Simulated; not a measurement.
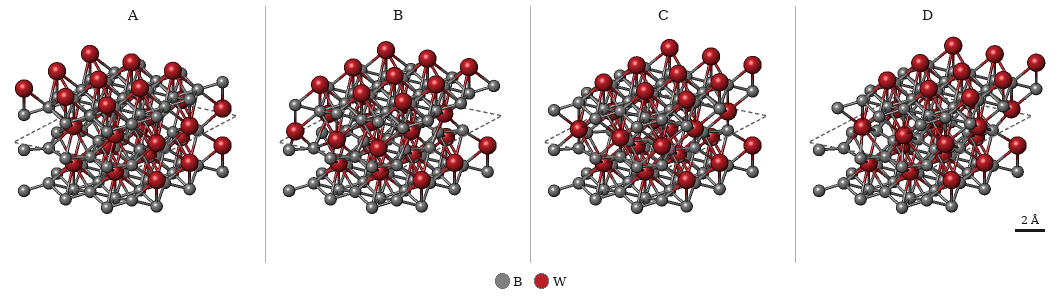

Frames of a one-coordinate scan of solid B5W2 (R-3m). A ball-and-stick model of the layers on both sides of the dashed plane, seen obliquely from above.

All numbers below come from an electronic-structure code, DFT PBEsol, scalar-relativistic, plane waves, PAW. (plane-wave cutoff 420 eV; k-point mesh 14 × 14 × 3; occupations gaussian; smearing width 0.15 eV; no spin polarisation). Energies (free energies at the smearing named) are counted from the relaxed crystal.

What is being scanned?

Answer. The crystal above a cut along the (0 0 1) plane of the conventional cell (between a plane of B below and one of W above, 1.58 Å apart) is slid rigidly by fractions of an in-plane lattice vector 5.33 Å long (a generalised stacking fault). In the frames the slip is 0.00 (A), 0.417 (B), 0.667 (C), 0.917 (D). One cut stands in each cell, which starts 14.1 Å high; nothing is relaxed, and the dashed outline marks the cut. Their energies are 0 mJ/m², 8767 mJ/m², 6919 mJ/m², 706 mJ/m².

Run times: 12 of the runs behind this (PBEsol single point; inputs of 14 atoms) took 8.8 to 22 s of wall time each (median 16 s), on 2 threads of AMD EPYC 9R45 (Zen 5). The hosts were shared, and the program was a development build.
